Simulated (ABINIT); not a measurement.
# MnI₂: hubbard response calculation (part 2 of 3)

MnI₂ (P-3m1, 3 atoms in the cell); Kohn-Sham DFT of a periodic cell, LDA, DFT+U, JTH PAW LDA v2.0, spin-polarised (ABINIT 10.8.3); cutoff 598.65 eV, 4×4×2 k-mesh, fermi-dirac of 0.05 eV, collinear spins. The structure derives from an entry of the Crystallography Open Database.

Geometry of the input (Å; fractional positions):
```
4.1600  0.0000  0.0000
-2.0800  3.6027  0.0000
0.0000  0.0000  6.8200
Mn 0.0000  0.0000  0.0000
I  0.6667  0.3333  0.7500
I  0.3333  0.6667  0.2500
```

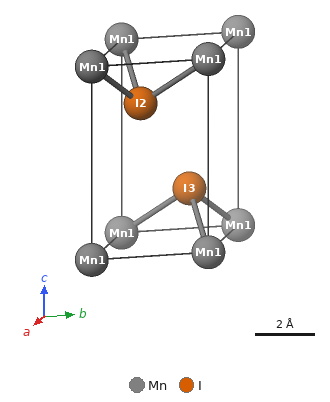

The structure (ball-and-stick view of the cell of the calculation, seen slightly off an axis; atoms are numbered from 1 in the order of the input). An atom can appear more than once, as a periodic image.

**Log, continued**
```
 ---------- calculate U, (J) end --------------

================================================================================

 ----iterations are completed or convergence reached----

 Mean square residual over all n,k,spin=   19.023E-10; max=  11.987E-07
 reduced coordinates (array xred) for    3 atoms
       0.000000000000      0.000000000000      0.000000000000
       0.666666666700      0.333333333300      0.750000000000
       0.333333333300      0.666666666700      0.250000000000
 rms dE/dt=  7.5610E-02; max dE/dt=  1.6039E-01; dE/dt below (all hartree)
    1       0.000000012578     -0.000000001991     -0.000000119326
    2      -0.000000000426     -0.000000000405     -0.160393514943
    3       0.000000001294     -0.000000000053      0.160393513187

 cartesian coordinates (angstrom) at end:
    1      0.00000000000000     0.00000000000000     0.00000000000000
    2      2.08000000020800     1.20088855977991     5.11500000000000
    3     -0.00000000020800     2.40177711992009     1.70500000000000

 cartesian forces (hartree/bohr) at end:
    1     -0.00000000102979    -0.00000000042204     0.00000000612705
    2      0.00000000062430     0.00000000030000     0.01244524508344
    3      0.00000000040549     0.00000000012205    -0.01244525121049
 frms,max,avg= 5.8667462E-03 1.2445251E-02  -5.702E-10 -2.093E-10  3.132E-09 h/b

 cartesian forces (eV/Angstrom) at end:
    1     -0.00000005295393    -0.00000002170235     0.00000031506553
    2      0.00000003210271     0.00000001542638     0.63996023287425
    3      0.00000002085123     0.00000000627597    -0.63996054793978
 frms,max,avg= 3.0168022E-01 6.3996055E-01  -2.932E-08 -1.076E-08  1.610E-07 e/A
 length scales=  1.000000000000  1.000000000000  1.000000000000 bohr
              =  0.529177210544  0.529177210544  0.529177210544 angstroms
 Fermi (or HOMO) energy (hartree) =  -0.08884   Average Vxc (hartree)=  -0.32762
 Magnetization (Bohr magneton)=  4.99995020E+00
 Total spin up =  1.69999751E+01   Total spin down =  1.20000249E+01
 Eigenvalues (hartree) for nkpt=  20  k points, SPIN UP:
 kpt#   1, nband= 20, wtk=  0.03125, kpt=  0.0000  0.0000  0.0000 (reduced coord)
  -3.06567   -1.93038   -1.93038   -1.93016   -0.58246   -0.55639   -0.27692   -0.22544
  -0.22544   -0.19725   -0.19725   -0.19005   -0.13689   -0.13689   -0.13452   -0.10942
  -0.10942   -0.01351    0.03813    0.12011
      occupation numbers for kpt#   1
   1.00000    1.00000    1.00000    1.00000    1.00000    1.00000    1.00000    1.00000
   1.00000    1.00000    1.00000    1.00000    1.00000    1.00000    1.00000    0.99999
   0.99999    0.00000    0.00000    0.00000
 prteigrs : prtvol=0 or 1, do not print more k-points.

 Eigenvalues (hartree) for nkpt=  20  k points, SPIN DOWN:
 kpt#   1, nband= 20, wtk=  0.03125, kpt=  0.0000  0.0000  0.0000 (reduced coord)
  -2.89850   -1.76757   -1.76757   -1.76724   -0.57692   -0.55198   -0.26143   -0.16770
  -0.16770   -0.13095   -0.13095   -0.12913   -0.06190   -0.06190   -0.05974   -0.02710
  -0.02710    0.00912    0.05159    0.14437
      occupation numbers for kpt#   1
   1.00000    1.00000    1.00000    1.00000    1.00000    1.00000    1.00000    1.00000
   1.00000    1.00000    1.00000    1.00000    0.00000    0.00000    0.00000    0.00000
   0.00000    0.00000    0.00000    0.00000
 prteigrs : prtvol=0 or 1, do not print more k-points.

--- !EnergyTerms
iteration_state     : {dtset: 1, }
comment             : Components of total free energy in Hartree
kinetic             :  1.94112315905399E+01
hartree             :  4.87982406818364E+01
xc                  : -1.21318435221281E+01
Ewald energy        : -6.24176481267225E+01
psp_core            :  8.12535352743813E+00
local_psp           : -1.19614089878640E+02
PAW spherical_terms : -1.06816152644930E+01
internal            : -1.28510370992169E+02
'-kT*entropy'       : -9.20549560380818E-07
total_energy        : -1.28510371912719E+02
total_energy_eV     : -3.49694536673167E+03
...

--- !EnergyTermsDC
iteration_state     : {dtset: 1, }
comment             : '"Double-counting" decomposition of free energy'
band_energy         : -2.25621844265617E+01
Ewald energy        : -6.24176481267225E+01
psp_core            :  8.12535352743813E+00
xc_dc               : -4.85896802642396E+01
PAW spherical_terms : -3.08361338988025E+00
internal            : -1.28527772679966E+02
'-kT*entropy'       : -9.20549560380818E-07
total_energy_dc     : -1.28527773600515E+02
total_energy_dc_eV  : -3.49741889077962E+03
...

--- !EnergyTermsWithPAWCore
iteration_state     : {dtset: 1, }
comment             : 'Components of total free energy, including PAW core contributions'
Total energy        : -1.53779135282719E+04
Total energy DC     : -1.53779309299597E+04
Total energy (eV)   : -4.18454344675102E+05
Total energy DC (eV): -4.18454818199150E+05
...

 Cartesian components of stress tensor (hartree/bohr^3)
  sigma(1 1)=  1.31383629E-04  sigma(3 2)=  3.16450704E-13
  sigma(2 2)=  1.31383628E-04  sigma(3 1)=  2.15697562E-12
  sigma(3 3)=  1.40322772E-04  sigma(2 1)= -6.46462445E-13

-Cartesian components of stress tensor (GPa)         [Pressure= -3.9531E+00 GPa]
- sigma(1 1)=  3.86543981E+00  sigma(3 2)=  9.31030115E-09
- sigma(2 2)=  3.86543980E+00  sigma(3 1)=  6.34604136E-08
- sigma(3 3)=  4.12843848E+00  sigma(2 1)= -1.90195818E-08

================================================================================
== DATASET  2 ==================================================================

--- !DatasetInfo
iteration_state: {dtset: 2, }
dimensions: {natom: 3, nkpt: 20, mband: 20, nsppol: 2, nspinor: 1, nspden: 2, mpw: 3400, }
cutoff_energies: {ecut:  22.0, pawecutdg:  44.0, }
electrons: {nelect:   2.90000000E+01, charge:   0.00000000E+00, occopt:   3.00000000E+00, tsmear:   1.83747000E-03, }
meta: {optdriver: 0, ionmov: 0, optcell: 0, iscf: 17, paral_kgb: 0, }
...

 Exchange-correlation functional for the present dataset will be:
  LDA: Perdew-Wang 92 LSD fit to Ceperley-Alder data - ixc=7
  J.P.Perdew and Y.Wang, PRB 45, 13244 (1992)

 Real(R)+Recip(G) space primitive vectors, cartesian coordinates (Bohr,Bohr^-1):
 R(1)=  7.8612607  0.0000000  0.0000000  G(1)=  0.1272061  0.0734425  0.0000000
 R(2)= -3.9306303  6.8080515  0.0000000  G(2)=  0.0000000  0.1468849  0.0000000
 R(3)=  0.0000000  0.0000000 12.8879322  G(3)=  0.0000000  0.0000000  0.0775920
 Unit cell volume ucvol=  6.8976042E+02 bohr^3
 Angles (23,13,12)=  9.00000000E+01  9.00000000E+01  1.20000000E+02 degrees

 Coarse grid specifications (used for wave-functions):

 getcut: wavevector=  0.0000  0.0000  0.0000  ngfft=  36  36  60
         ecut(hartree)=     22.000   => boxcut(ratio)=   2.16887

 Fine grid specifications (used for densities):

 getcut: wavevector=  0.0000  0.0000  0.0000  ngfft=  48  48  80
         ecut(hartree)=     44.000   => boxcut(ratio)=   2.04483
--------------------------------------------------------------------------------

-inwffil : will read wavefunctions from disk file runi_DS2_WFK

 ******************************************
 DFT+U Method used: FLL
 ******************************************

================================================================================

--- !BeginCycle
iteration_state: {dtset: 2, }
solver: {iscf: 17, nstep: 120, nline: 4, wfoptalg: 10, }
tolerances: {tolvrs: 1.00E-09, }
...

     iter   Etot(hartree)      deltaE(h)  residm     nres2   difmagsph maxmagsph
 ETOT  1  -128.49305054814    -1.285E+02 2.284E-05 5.313E-03 4.233E+00 4.233E+00
 ETOT  2  -128.49303673026     1.382E-05 5.557E-06 1.118E-03 1.962E-03 4.231E+00
 ETOT  3  -128.49303450919     2.221E-06 1.803E-06 9.584E-05 4.469E-04 4.232E+00
 ETOT  4  -128.49303422891     2.803E-07 2.459E-06 7.554E-06 3.083E-04 4.231E+00
 ETOT  5  -128.49303422602     2.889E-09 1.194E-06 2.468E-06 5.860E-05 4.231E+00
 ETOT  6  -128.49303423669    -1.066E-08 2.400E-06 1.534E-06 2.790E-05 4.231E+00
 ETOT  7  -128.49303424327    -6.579E-09 1.183E-06 9.874E-07 3.100E-06 4.231E+00
 ETOT  8  -128.49303425652    -1.325E-08 2.341E-06 4.126E-07 2.318E-05 4.231E+00
 ETOT  9  -128.49303425983    -3.312E-09 1.077E-06 3.115E-07 6.750E-06 4.231E+00
 ETOT 10  -128.49303426597    -6.138E-09 2.314E-06 1.478E-07 7.876E-06 4.231E+00
 ETOT 11  -128.49303426814    -2.168E-09 9.714E-07 8.512E-08 6.221E-06 4.231E+00
 ETOT 12  -128.49303426964    -1.497E-09 2.161E-06 4.667E-08 3.153E-06 4.231E+00
 ETOT 13  -128.49303427102    -1.381E-09 8.579E-07 1.109E-08 5.106E-06 4.231E+00
 ETOT 14  -128.49303427130    -2.842E-10 1.924E-06 4.011E-09 1.008E-06 4.231E+00
 ETOT 15  -128.49303427139    -9.223E-11 7.461E-07 1.098E-09 7.394E-07 4.231E+00
 ETOT 16  -128.49303427139     5.258E-12 1.676E-06 7.011E-10 8.798E-07 4.231E+00

 At SCF step   16       nres2   =  7.01E-10 < tolvrs=  1.00E-09 =>converged.

 Cartesian components of stress tensor (hartree/bohr^3)
  sigma(1 1)=  1.29633334E-04  sigma(3 2)=  1.26274163E-12
  sigma(2 2)=  1.29633331E-04  sigma(3 1)= -5.13590333E-12
  sigma(3 3)=  1.39056846E-04  sigma(2 1)=  1.04606343E-12

--- !ResultsGS
iteration_state: {dtset: 2, }
comment   : Summary of ground state results
lattice_vectors:
- [  7.8612607,   0.0000000,   0.0000000, ]
- [ -3.9306303,   6.8080515,   0.0000000, ]
- [  0.0000000,   0.0000000,  12.8879322, ]
lattice_lengths: [   7.86126,    7.86126,   12.88793, ]
lattice_angles: [ 90.000,  90.000, 120.000, ] # degrees, (23, 13, 12)
lattice_volume:   6.8976042E+02
convergence: {deltae:  5.258E-12, res2:  7.011E-10, residm:  1.676E-06, diffor: null, }
etotal    :  -1.28493034E+02
entropy   :   0.00000000E+00
fermie    :  -8.72127081E-02
cartesian_stress_tensor: # hartree/bohr^3
- [  1.29633334E-04,   1.04606343E-12,  -5.13590333E-12, ]
- [  1.04606343E-12,   1.29633331E-04,   1.26274163E-12, ]
- [ -5.13590333E-12,   1.26274163E-12,   1.39056846E-04, ]
pressure_GPa:  -3.9064E+00
xred      :
- [  0.0000E+00,   0.0000E+00,   0.0000E+00, Mn]
- [  6.6667E-01,   3.3333E-01,   7.5000E-01,  I]
- [  3.3333E-01,   6.6667E-01,   2.5000E-01,  I]
cartesian_forces: # hartree/bohr
- [ -5.77890144E-11,  -2.02244553E-10,   3.83093196E-10, ]
- [ -7.08157745E-10,   2.35540627E-10,   1.23235696E-02, ]
- [  7.65946759E-10,  -3.32960737E-11,  -1.23235700E-02, ]
force_length_stats: {min:   4.37038701E-10, max:   1.23235700E-02, mean:   8.21571336E-03, }
...

 Integrated electronic and magnetization densities in atomic spheres:
 ------------------------------------------------------------------------------------------------------------
 Radius=ratsph(iatom), smearing ratsm=  0.0000. Diff(up-dn)=approximate z local magnetic moment.
    Atom    Radius    up_density   dn_density  Total(up+dn)  Diff(up-dn)
    1 Mn   2.11192     8.582301     4.350866     12.933167     4.231435
    2  I   2.30022     2.047891     1.956936      4.004827     0.090955
    3  I   2.30022     2.047891     1.956936      4.004827     0.090955
 ------------------------------------------------------------------------------------------------------------
  Sum:                12.678084     8.264738     20.942822     4.413345
 Total magnetization (from the atomic spheres):                4.413345
 Total magnetization (exact up - dn):                          4.999970

 ---------- DFT+U DATA ---------------------------------------------------

 ====== For Atom     1, occupations for correlated orbitals. lpawu =   2

 Atom   1. Occ. for lpawu and for spin  1 =   4.45449
 Atom   1. Occ. for lpawu and for spin  2 =   0.26435
 => On atom   1,  local Mag. for lpawu is       -4.190142

 == Occupation matrix for correlated orbitals:

 Occupation matrix for spin  1
     0.88849   -0.00000    0.00000   -0.01046    0.00000
    -0.00000    0.89750    0.00000    0.00000   -0.01046
     0.00000    0.00000    0.88251   -0.00000   -0.00000
    -0.01046    0.00000   -0.00000    0.89750    0.00000
     0.00000   -0.01046   -0.00000    0.00000    0.88849

 Occupation matrix for spin  2
     0.04683   -0.00000    0.00000   -0.04185    0.00000
    -0.00000    0.07698    0.00000    0.00000   -0.04185
     0.00000    0.00000    0.01673    0.00000   -0.00000
    -0.04185    0.00000    0.00000    0.07698   -0.00000
     0.00000   -0.04185   -0.00000   -0.00000    0.04683

 ---------- calculate U, (J) start ----------

 All pawujat  ok and equal to   1
 macro_uj=1 and nspden=2: standard determination of Hubbard U-parameter

*********************************************************************
************************  Linear Response U  ************************

 Info printed for perturbed atom:    1

  Perturbations           Occupations
 --------------- -----------------------------
    alpha [eV]     Unscreened      Screened
 --------------- -----------------------------
   0.0000000000   4.7265198060   4.7265198060
   0.1000000000   4.7191083629   4.7188458780

                    Scalar response functions:
                    Chi0 [eV^-1]:     -0.16470
                    Chi [eV^-1]:      -0.07674

 The scalar U from the two-point regression scheme is   6.95944 eV.
*********************************************************************
*********************************************************************
Note: For more reliable linear regressions of the response
matrices, it is advised that you have more than two points.
See the LRUJ protocol for more information.

 URES      ii    nat       r_max    U(J)[eV]   U_ASA[eV]   U_inf[eV]
 URES       1      1     0.00000     1.73986     1.33916     1.11841
 URES       2      8    15.59960     6.10025     4.69533     3.92133
 URES       3     27    17.93620     6.70202     5.15851     4.30815
 URES       4     64    31.19920     6.85073     5.27297     4.40375
 URES       5    125    33.56760     6.90377     5.31380     4.43784
 URES       6    216    46.79890     6.92723     5.33185     4.45292

 ---------- calculate U, (J) end --------------

================================================================================

 ----iterations are completed or convergence reached----

 Mean square residual over all n,k,spin=   30.632E-10; max=  16.759E-07
 reduced coordinates (array xred) for    3 atoms
       0.000000000000      0.000000000000      0.000000000000
       0.666666666700      0.333333333300      0.750000000000
       0.333333333300      0.666666666700      0.250000000000
 rms dE/dt=  7.4871E-02; max dE/dt=  1.5883E-01; dE/dt below (all hartree)
    1      -0.000000001250      0.000000002925     -0.000000005668
    2       0.000000003863     -0.000000002611     -0.158825330291
    3      -0.000000007726      0.000000005013      0.158825333766

 cartesian coordinates (angstrom) at end:
    1      0.00000000000000     0.00000000000000     0.00000000000000
    2      2.08000000020800     1.20088855977991     5.11500000000000
    3     -0.00000000020800     2.40177711992009     1.70500000000000

 cartesian forces (hartree/bohr) at end:
    1     -0.00000000005779    -0.00000000020224     0.00000000038309
    2     -0.00000000070816     0.00000000023554     0.01232356962761
    3      0.00000000076595    -0.00000000003330    -0.01232357001070
 frms,max,avg= 5.8093865E-03 1.2323570E-02   2.168E-10 -1.356E-10  5.673E-11 h/b

 cartesian forces (eV/Angstrom) at end:
    1     -0.00000000297163    -0.00000001039983     0.00000001969944
    2     -0.00000003641494     0.00000001211199     0.63370342936997
    3      0.00000003938657    -0.00000000171215    -0.63370344906941
 frms,max,avg= 2.9873067E-01 6.3370345E-01   1.115E-08 -6.974E-09  2.917E-09 e/A
 length scales=  1.000000000000  1.000000000000  1.000000000000 bohr
              =  0.529177210544  0.529177210544  0.529177210544 angstroms
 Fermi (or HOMO) energy (hartree) =  -0.08721   Average Vxc (hartree)=  -0.32768
 Magnetization (Bohr magneton)=  4.99996371E+00
 Total spin up =  1.69999819E+01   Total spin down =  1.20000181E+01
 Eigenvalues (hartree) for nkpt=  20  k points, SPIN UP:
 kpt#   1, nband= 20, wtk=  0.03125, kpt=  0.0000  0.0000  0.0000 (reduced coord)
  -3.07047   -1.93503   -1.93503   -1.93480   -0.58222   -0.55609   -0.27674   -0.22362
  -0.22362   -0.19464   -0.19464   -0.18766   -0.13668   -0.13668   -0.13427   -0.10835
  -0.10835   -0.01386    0.03794    0.11953
      occupation numbers for kpt#   1
   1.00000    1.00000    1.00000    1.00000    1.00000    1.00000    1.00000    1.00000
   1.00000    1.00000    1.00000    1.00000    1.00000    1.00000    1.00000    0.99999
   0.99999    0.00000    0.00000    0.00000
 prteigrs : prtvol=0 or 1, do not print more k-points.

 Eigenvalues (hartree) for nkpt=  20  k points, SPIN DOWN:
 kpt#   1, nband= 20, wtk=  0.03125, kpt=  0.0000  0.0000  0.0000 (reduced coord)
  -2.90298   -1.77191   -1.77191   -1.77157   -0.57676   -0.55178   -0.26138   -0.16705
  -0.16705   -0.13082   -0.13082   -0.12897   -0.05928   -0.05928   -0.05730   -0.02477
  -0.02477    0.00894    0.05151    0.14400
      occupation numbers for kpt#   1
   1.00000    1.00000    1.00000    1.00000    1.00000    1.00000    1.00000    1.00000
   1.00000    1.00000    1.00000    1.00000    0.00000    0.00000    0.00000    0.00000
   0.00000    0.00000    0.00000    0.00000
 prteigrs : prtvol=0 or 1, do not print more k-points.

--- !EnergyTerms
iteration_state     : {dtset: 2, }
comment             : Components of total free energy in Hartree
kinetic             :  1.93960022919642E+01
hartree             :  4.87435168779357E+01
xc                  : -1.21309506207911E+01
Ewald energy        : -6.24176481267225E+01
psp_core            :  8.12535352743813E+00
local_psp           : -1.19545830079907E+02
PAW spherical_terms : -1.06808194182266E+01
internal            : -1.28510375548309E+02
'-kT*entropy'       : -6.91028336301022E-07
total_energy        : -1.28510376239338E+02
total_energy_eV     : -3.49694548446496E+03
...

--- !EnergyTermsDC
iteration_state     : {dtset: 2, }
comment             : '"Double-counting" decomposition of free energy'
band_energy         : -2.25820472586563E+01
Ewald energy        : -6.24176481267225E+01
psp_core            :  8.12535352743813E+00
xc_dc               : -4.85352756761916E+01
PAW spherical_terms : -3.08341604622824E+00
internal            : -1.28493033580361E+02
'-kT*entropy'       : -6.91028336301022E-07
total_energy_dc     : -1.28493034271389E+02
total_energy_dc_eV  : -3.49647358547684E+03
...

--- !EnergyTermsWithPAWCore
iteration_state     : {dtset: 2, }
comment             : 'Components of total free energy, including PAW core contributions'
Total energy        : -1.53779135325985E+04
Total energy DC     : -1.53778961906305E+04
Total energy (eV)   : -4.18454344792835E+05
Total energy DC (eV): -4.18453872893847E+05
...

 Cartesian components of stress tensor (hartree/bohr^3)
  sigma(1 1)=  1.29633334E-04  sigma(3 2)=  1.26274163E-12
  sigma(2 2)=  1.29633331E-04  sigma(3 1)= -5.13590333E-12
  sigma(3 3)=  1.39056846E-04  sigma(2 1)=  1.04606343E-12

-Cartesian components of stress tensor (GPa)         [Pressure= -3.9064E+00 GPa]
- sigma(1 1)=  3.81394436E+00  sigma(3 2)=  3.71511413E-08
- sigma(2 2)=  3.81394427E+00  sigma(3 1)= -1.51103493E-07
- sigma(3 3)=  4.09119366E+00  sigma(2 1)=  3.07762487E-08

== END DATASET(S) ==============================================================
================================================================================

 -outvars: echo values of variables after computation  --------
            acell      1.0000000000E+00  1.0000000000E+00  1.0000000000E+00 Bohr
           etotal1    -1.2852777360E+02
           etotal2    -1.2849303427E+02
            fcart1    -1.0297900506E-09 -4.2204349211E-10  6.1270489957E-09
                       6.2429828024E-10  2.9999528948E-10  1.2445245083E-02
                       4.0549177037E-10  1.2204820263E-10 -1.2445251210E-02
            fcart2    -5.7789014384E-11 -2.0224455293E-10  3.8309319573E-10
                      -7.0815774477E-10  2.3554062660E-10  1.2323569628E-02
                       7.6594675915E-10 -3.3296073677E-11 -1.2323570011E-02
            rprim      7.8612606838E+00  0.0000000000E+00  0.0000000000E+00
                      -3.9306303419E+00  6.8080514578E+00  0.0000000000E+00
                       0.0000000000E+00  0.0000000000E+00  1.2887932179E+01
           strten1     1.3138362860E-04  1.3138362829E-04  1.4032277164E-04
                       3.1645070412E-13  2.1569756175E-12 -6.4646244510E-13
           strten2     1.2963333404E-04  1.2963333102E-04  1.3905684607E-04
                       1.2627416266E-12 -5.1359033258E-12  1.0460634304E-12
           xangst      0.0000000000E+00  0.0000000000E+00  0.0000000000E+00
                       2.0800000002E+00  1.2008885598E+00  5.1150000000E+00
                      -2.0799998919E-10  2.4017771199E+00  1.7050000000E+00
             xred      0.0000000000E+00  0.0000000000E+00  0.0000000000E+00
                       6.6666666670E-01  3.3333333330E-01  7.5000000000E-01
                       3.3333333330E-01  6.6666666670E-01  2.5000000000E-01
 Calculation completed.
```

Timing: a run of the ABINIT calculation behind this (3 atoms in its input) took 6.1 min of wall time on one thread of Arm Neoverse V1. The host was shared, so the time is rough.
